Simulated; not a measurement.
# Field-gradient calculation, with input and output: AlN

AlN (4 atoms in the cell), computed with DFT, PBEsol, all-electron PAW with datasets made for the crystal, scalar-relativistic, no spin polarisation.

The structure derives from an entry of the Crystallography Open Database. It belongs to a series of runs on one base structure; here: equal xy, yz and zx shear strains of -3 %, crystal datasets. Figures and captions count atoms from 1; the log counts them from 0 in places.

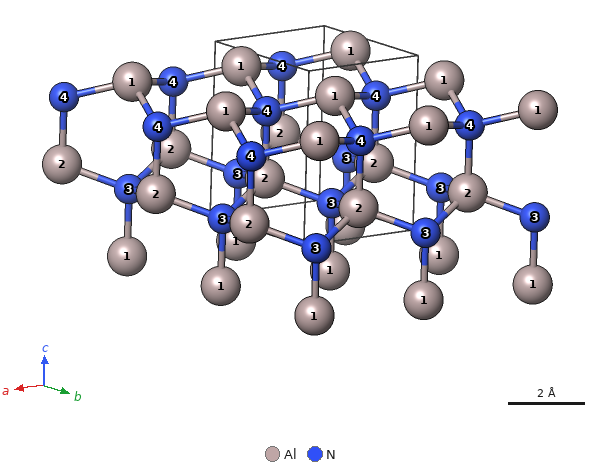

Fig. 1: The structure as given in the input (ball-and-stick view of the cell of the calculation, repeated 3 × 3 × 1, seen at an oblique angle; atoms are numbered from 1 in the order of the input). An atom can appear more than once, as a periodic image. Near neighbours in the periodic cell (some may lie outside the picture): Al has 4 N at 1.84 to 1.92 Å; N has 4 Al at 1.84 to 1.92 Å.

**Summary**

| quantity | value |
| --- | --- |
| outcome | converged |
| space group (tolerance 0.01 Å) | P1 (1) |
| electrons in bands | 16 |
| free energy | −16164.2128 eV |
| Fermi energy | 10.725 eV |
| gap on the k-point mesh | 4.01 eV |
| pressure | 0.70 GPa |
| field gradient V_zz (10²¹ V/m²) | Al −1.07, Al 0.96, N −0.62, N −0.74 |
| largest force (length of the vector) | 0.623 eV/Å |
| hardware | 1 thread of Intel Xeon (Granite Rapids), 64 GiB of memory available, shared host |
| wall time | 35 s |
| peak memory | 1.4 GiB |

**Input file**
```yaml
crystal:
  lattice:
    - [3.1110021516, -0.0466650323, -0.0466650323]
    - [-1.5959141792, 2.7175394106, -0.0170805873]
    - [-0.07467, -0.07467, 4.978]
  atoms:
    - { symbol: Al, position: [0.3333333333, 0.6666666667, 0.0] }
    - { symbol: Al, position: [0.6666666667, 0.3333333333, 0.5] }
    - { symbol: "N", position: [0.3333333333, 0.6666666667, 0.385] }
    - { symbol: "N", position: [0.6666666667, 0.3333333333, 0.885] }
kpoints:
  mp_grid: { grid: [11, 11, 6] }
scf:
  occupations: { method: fermi_dirac, width: 0.02 }
hamiltonian:
  xc: pbesol
  pseudopotentials: { kind: all_electron, datasets: crystal }
output:
  forces: true
  stress: true
  eigenvalues: true
  efg: { contact_densities: true }
```

Run as:
```bash
dft run input.yaml --threads 1 --pin off --max-ram 6144MiB --backend cpu --events-out ev --progress --plain --runs-dir out
```

**What the program printed**
```
hamiltonian.pseudopotentials.datasets: crystal makes datasets for this crystal and solves the spheres of its atoms anew in each pass: cutoff 380.0 eV, the density's 1900.0 eV; recipe ec101c8aaede.33, for an error of 0.50 meV an atom under PBE, 2.0 meV for the cell; an energy difference from a run of another recipe may be off by several times the error for the cell, under r2SCAN by more, where some 0.1 meV an atom stays at smaller errors; N in spheres of 0.974 Å, 5 of its electrons in bands; Al in spheres of 0.863 Å, 3 of its electrons in bands, 8 on its site; only band paths and densities of states list, in semicore columns, the levels of the semicore shells that are solved separately: 2s of Al, 2p of Al
Engine: dft, x86_64-unknown-linux-gnu
Pseudopotentials: kind: all_electron
Pseudopotential: Al, paw, valence charge 11, recommended cutoff 380 eV (normal), crystal/all_electron/pbesol/scalar/gaussian/Al, Koelling and Harmon's equation, gaussian nucleus
Pseudopotential: N, paw, valence charge 5, recommended cutoff 380 eV (normal), crystal/all_electron/pbesol/scalar/gaussian/N, Koelling and Harmon's equation, gaussian nucleus
Functional definition: PBEsol
  exchange = pbesol_x
  correlation = pbesol_c
Crystal: 4 atoms, lattice volume = 41.696 Å³
Basis set: ecut = 380 eV, 687 PW (Γ), exchange–correlation on 48×48×72 points (8 copies of the dense FFT grid, shifted against one another)
Bands: 12, of which v1, the nominal top of the filled ones, is band 8 counted from 1 (7 counted from 0)
Symmetry: 1 space group operations
Space group: P1 (ITA 1), of the structure as read, at distance tolerance 3.5e-5 Å
k-points: 364 of 726 (time reversal used)
Non-local potential: Al, projectors of the file, l = 0: 1, l = 1: 1
Non-local potential: N, projectors of the file, l = 0: 1, l = 1: 2
PAW form: soft (Blöchl's): semilocal exchange-correlation on the pseudo side does not see the compensation charge
PAW one-centre angular grid: Al, 110 points (default); XC on its mesh's 1849 points in the sphere
PAW one-centre angular grid: N, 110 points (default); XC on its mesh's 1947 points in the sphere
Initial density: superposition of atomic densities (neutral atoms: chi_scale 0, normalization atom)
Initial wavefunctions: pseudopotential atomic-orbital guess
Functional: x = pbesol(κ = 0.804, μ = 0.12345679012345678), c = pbesol(β = 0.046)
iter 1 solved again at ethr=9.44e-2 eV; its pass at ethr=1.00e-1 eV (dr2=1.51e1 eV) is discarded
SCF iter   1: F=—  HF=-16168.346675 eV  |F-HF|=—  |Δ(HF+E_count)|=         —  Δρ=1.78e-1  dr2=1.51e1  ethr=9.44e-2  ⟨swp⟩=2.0  Hψ=26992  notcnv=0
preconditioner: auto → none  [insulator: Δε(μ)=5.592 eV  Ē_g=14.511 eV  σ=0.020 eV  W_gap=1.00  n_scr=4 (ndim 8)  ℏωp=23.0 eV  f_vac=0.000  D(μ)=0.00/eV (n_scr^D=0)  ε∞_Penn≈3.5]
SCF iter   2: F=—  HF=-16164.772011 eV  |F-HF|=—  |Δ(HF+E_count)|=    3.57e0  Δρ=8.84e-2  dr2=1.98e0  ethr=9.43e-2  ⟨swp⟩=3.5  Hψ=12864  notcnv=0
iter 3 solved again at ethr=7.07e-4 eV; its pass at ethr=1.24e-2 eV (dr2=1.13e-1 eV) is discarded
SCF iter   3: F=—  HF=-16164.209040 eV  |F-HF|=—  |Δ(HF+E_count)|=   5.63e-1  Δρ=2.25e-2  dr2=1.12e-1  ethr=7.07e-4  ⟨swp⟩=2.5  Hψ=20437  notcnv=0  defer=65
SCF iter   4: F=—  HF=-16164.212490 eV  |F-HF|=—  |Δ(HF+E_count)|=   3.45e-3  Δρ=3.17e-3  dr2=3.16e-3  ethr=6.98e-4  ⟨swp⟩=2.1  Hψ=8764  notcnv=0  defer=17
SCF iter   5: F=—  HF=-16164.212843 eV  |F-HF|=—  |Δ(HF+E_count)|=   3.53e-4  Δρ=7.87e-4  dr2=1.80e-4  ethr=1.97e-5  ⟨swp⟩=3.9  Hψ=13461  notcnv=0  defer=89
SCF iter   6: F=—  HF=-16164.212817 eV  |F-HF|=—  |Δ(HF+E_count)|=   2.59e-5  Δρ=2.07e-4  dr2=1.03e-5  ethr=1.12e-6  ⟨swp⟩=3.1  Hψ=9609  notcnv=0  defer=15
SCF iter   7: F=—  HF=-16164.212842 eV  |F-HF|=—  |Δ(HF+E_count)|=   2.58e-5  Δρ=2.48e-4  dr2=2.82e-5  ethr=6.42e-8  ⟨swp⟩=3.8  Hψ=10701  notcnv=0  defer=1
SCF iter   8: F=—  HF=-16164.212835 eV  |F-HF|=—  |Δ(HF+E_count)|=   7.10e-6  Δρ=2.12e-5  dr2=1.11e-7  ethr=6.42e-8  ⟨swp⟩=3.1  Hψ=10001  notcnv=0  defer=1
SCF iter   9: F=-16164.212835 eV  HF=-16164.212835 eV  |F-HF|=3.32e-8  |Δ(HF+E_count)|=   1.44e-8  Δρ=7.01e-6  dr2=3.82e-8  ethr=6.91e-10  ⟨swp⟩=3.0  Hψ=9596  notcnv=0
SCF 1 converged in 9 iterations: F = -16164.212836 eV  dr2 = 3.82e-8
  Residual-converged pass: ⟨swp⟩=3.9  Hψ=10665  notcnv=0  max |occ|·‖R‖ = 6.6e-6 eV (tolerance 6.7e-6 eV)  dr2=4.05e-8  dr2_onsite=5.97e-9  max |Δocc| = 0.0e0
  greatest PAW one-centre occupation: 0.694 electrons in one spin orbital (limit 2), on the N atom at site 3 (counted from 0), in its partial waves of l = 0
```

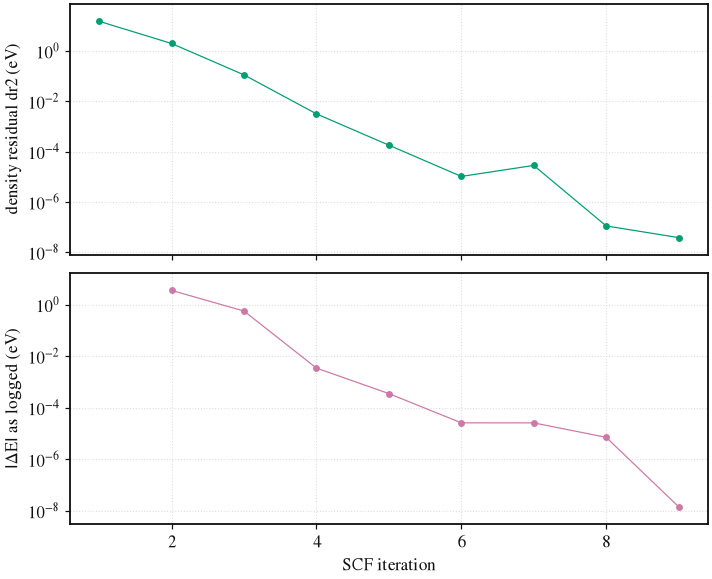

Fig. 2: Convergence of the self-consistent field: density residual dr2 and size of the energy change against the SCF iteration. The residual comes down, with one marked jump up, by a factor of about 2.5, at step 7.

```
SCF converged after 9 iterations
Free energy (F): -16164.212836 eV
Harris-Foulkes:  -16164.212836 eV  (|F-HF|=3.32e-8)
Internal energy: -16164.212836 eV  (E = F + TS)
E sigma→0 (E₀):  -16164.212836 eV
Past the cutoff: the bands carry plane waves up to 1.75 times it, of which those up to 1.5 times it add -0.000145 eV an atom, each by itself; the spheres take 0.000138 eV an atom off the energy for waves past 1.75 times it
By the cutoff:   a pressure is off by up to 0.008 GPa (1.2 times the spheres' own share and the shells' term, over an atom's volume, and 0.004 GPa: a bound that held against runs at twice the plane waves)
Past the cutoffs: a stress includes 0.0079 GPa for waves and charges beyond them, in addition to the slope of what the spheres take
In the spheres:  the bands' charges fall short by 6.1e-7 e at most (sound up to 1e-3), those of shells solved beside the bands by 3.5e-7 e (sound up to 5e-4)
Fermi energy:    10.725255 eV
--- Per-component energies (eV) ---
  E_band       = 53.565485
  E_kinetic    = 269.334789
  E_local      = -2897.110706  (includes V_loc(G=0)·N_el)
  E_nonlocal   = -8.561351
  E_hartree    = 1341.868728
  E_xc         = -201.304784
  E_vxc        = -246.492389  (∫ρ·V_xc dr)
  E_paw        = -18063.189457  (= ΣΔE_a)
  E_vpaw       = -5635.613760  (= ΣTr[D̂ρ^β])
  E_ewald      = -2493.521693
  E_smearing   = -0.000000  (= −TS)
  E_closure    = 5888.271639  (closes the sum)
  Σ components = -16164.212836   (vs F -16164.212836, Δ=0.00e0)
  The terms above E_closure are by the made datasets' own strengths, without shells solved beside the bands.
--- Forces (eV/Å), atoms counted from 1 ---
  atom   1  Al     0.49584685     0.20050408     0.21525045
  atom   2  Al    -0.12601474     0.16552366     0.18292098
  atom   3  N      0.17813413    -0.16576395    -0.17923976
  atom   4  N     -0.54796916    -0.20026626    -0.21892077
  max |Σ_I F_I| component: 1.09e-5 eV/Å
--- Stress (GPa, compression-positive) ---
        1.372214       5.315889       3.791618
        5.315889       1.356498       3.775622
        3.791618       3.775622      -0.616054
  P = ⅓ Tr σ = 0.7042 GPa (7.042 kbar)
  It holds what live shells' own plane waves past their cutoff add
--- PAW observables at the nuclei: V_zz in 10²¹ V/m², potentials from the cell's mean, atoms counted from 1 ---
  atom   1  Al V_zz =    -1.067994   η = 0.7109   by run symmetry: allowed
            electrostatic potential = -1229.794313 V   contact ρ = 10046.098982 e/Å³
  atom   2  Al V_zz =    +0.957953   η = 0.5267   by run symmetry: allowed
            electrostatic potential = -1229.787144 V   contact ρ = 10046.079114 e/Å³
  atom   3  N  V_zz =    -0.622633   η = 0.0740   by run symmetry: allowed
            electrostatic potential = -515.517605 V   contact ρ = 1402.878011 e/Å³
  atom   4  N  V_zz =    -0.739382   η = 0.0980   by run symmetry: allowed
            electrostatic potential = -515.521501 V   contact ρ = 1402.883166 e/Å³
--- Band table (eV; the first three rows and the last of 364) ---
  k-point 0: bands = ["-6.5722", "-4.3758", "2.5654", "7.6286", "7.7932", "8.2992", "8.4023", "8.7174", "12.7267", "15.1621"]
  k-point 1: bands = ["-6.4640", "-4.5898", "2.9445", "7.6685", "7.8305", "8.0293", "8.2553", "8.4274", "13.2306", "15.2274"]
  k-point 2: bands = ["-6.1502", "-5.0967", "3.9360", "6.7329", "7.7797", "7.9320", "8.1430", "8.2893", "14.1852", "15.2888"]
  k-point 363: bands = ["-4.7126", "-3.8010", "3.4090", "4.2824", "5.3065", "6.1794", "7.3791", "7.6532", "14.1467", "14.8432"]
```

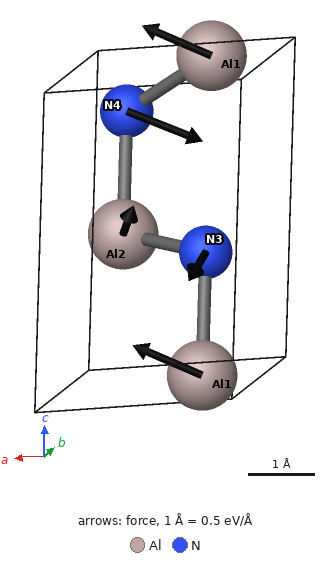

Fig. 3: Forces on the atoms as black arrows (ball-and-stick view of the cell of the calculation, seen at an oblique angle; atoms are numbered from 1 in the order of the input). The largest act on N4 (0.62 eV/Å); Al1 (0.58 eV/Å); N3 (0.30 eV/Å); Al2 (0.28 eV/Å). The geometry is not a stationary point of this energy.
